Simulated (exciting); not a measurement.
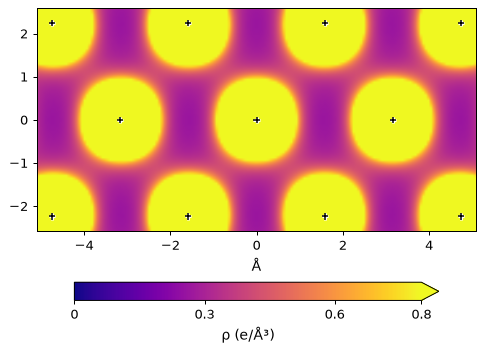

The electron density on a plane through atoms (crosses mark nuclei in the plane).

All numbers below come from Kohn-Sham DFT of a periodic cell, PBEsol, all-electron LAPW+lo, shipped species files in exciting sodium.

Candidates:
A. MnO, a = 4.45 Å, b = 4.45 Å, c = 4.45 Å, α = 90.00°, β = 90.00°, γ = 90.00°. Space group Fm-3m; a cell that goes back to a database of computed crystals (as listed there, or changed since), not necessarily the ambient phase; spin-polarised.
B. W, a = 3.16 Å, b = 3.16 Å, c = 3.16 Å, α = 90.00°, β = 90.00°, γ = 90.00°. Space group Im-3m.

Which candidate gave the map?

Candidate B: W on the (110) plane of the conventional cell, which holds W. W–W (2.74 Å): ρ at the midpoint is about 0.42 e/Å³.

Run times: of two timed runs behind this (PBEsol single point), the shorter needed 47 s of wall time and the longer 2.5 min, on one thread of Arm Neoverse V2 or Intel Xeon Platinum 8559C (Emerald Rapids). The hosts were shared, so the times are rough.
